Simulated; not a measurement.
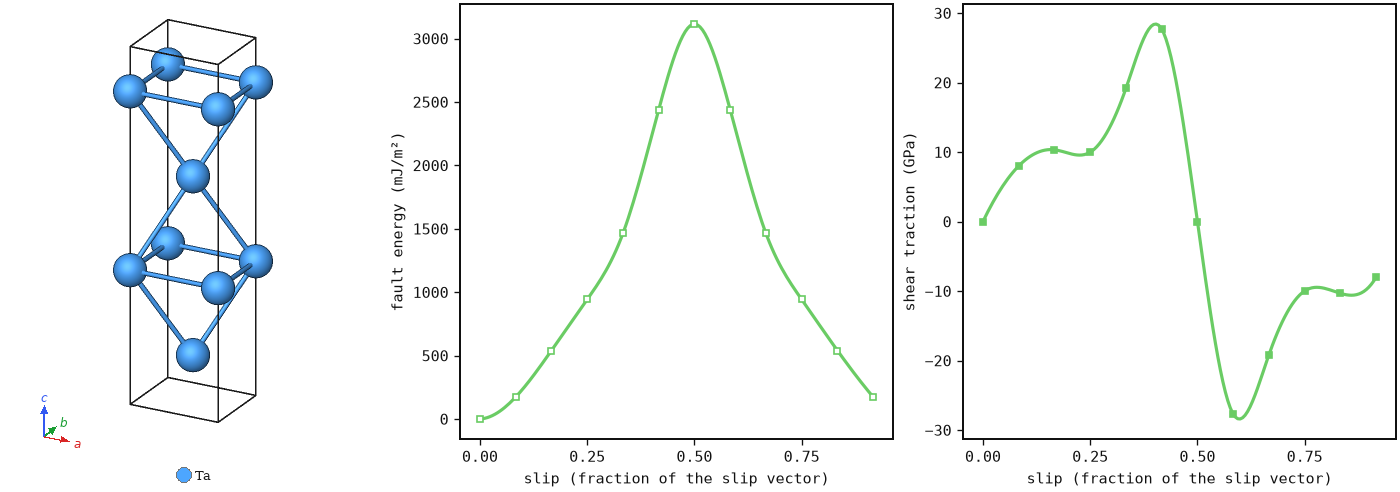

Method: rigid slide of a crystal across a plane by tilting cell vector c, one fault a cell, unrelaxed, by plane-wave density functional theory with PAW datasets, free energies less that of the undisturbed cell; scalar-relativistic. Level: PBEsol, no spin polarisation.

| setting | value |
| --- | --- |
| wave cutoff | 420 eV |
| k mesh | 17×17×5 |
| occupations | Gaussian |
| smearing width | 0.15 eV |
| k shift | (0, 0, 0) (mesh steps) |
| start | as given |
| height of the cut | 0 (fraction of cell vector c) |
| slip vector | (1, -1) (multiples of cell vectors a and b) |

Starting cell:
```
CELL_PARAMETERS angstrom
-1.65128 1.65128 -1.65128
-1.65128 -1.65128 1.65128
0.00000 6.60512 6.60512
ATOMIC_POSITIONS crystal
Ta 0.00000 0.00000 0.87500
Ta 0.50000 0.50000 0.12500
Ta 0.00000 0.00000 0.37500
Ta 0.50000 0.50000 0.62500
```

Fault energy and shear traction against slip for Ta, space group Im-3m (No. 229). The cell is drawn beside the plot.

The points at slip 0.5833, 0.6667, 0.75, 0.8333 and 0.9167 follow from computed ones by symmetry.

The highest fault energy among the points, a lower bound to the barrier to rigid slip along this vector, is 3110 mJ/m² at slip 0.5; no local minimum, hence no metastable fault, shows among the points. The shear traction goes from 0.00 GPa at slip 0.0000 to −8.00 GPa at 0.9167, not monotonically, with a high of 27.70 GPa at 0.4167 and a low of −27.70 GPa at 0.5833. The spacing at cut is 2.34 Å.

Limits of the calculation: atoms far too close at some points of the scan; reference crystal is not relaxed.

Timing: 7 of the runs behind this (PBEsol single point; inputs of 4 atoms) needed 18 to 30 s of wall time each (median 28 s), on 2 threads of Intel Xeon Platinum 8259CL (Skylake/Cascade Lake). Launch command: `dft run input.yaml --threads 2 --pin off --max-ram 5120MiB --backend cpu --events-out ev --progress --plain --runs-dir out`. The hosts were shared with other jobs. The program was a development build.
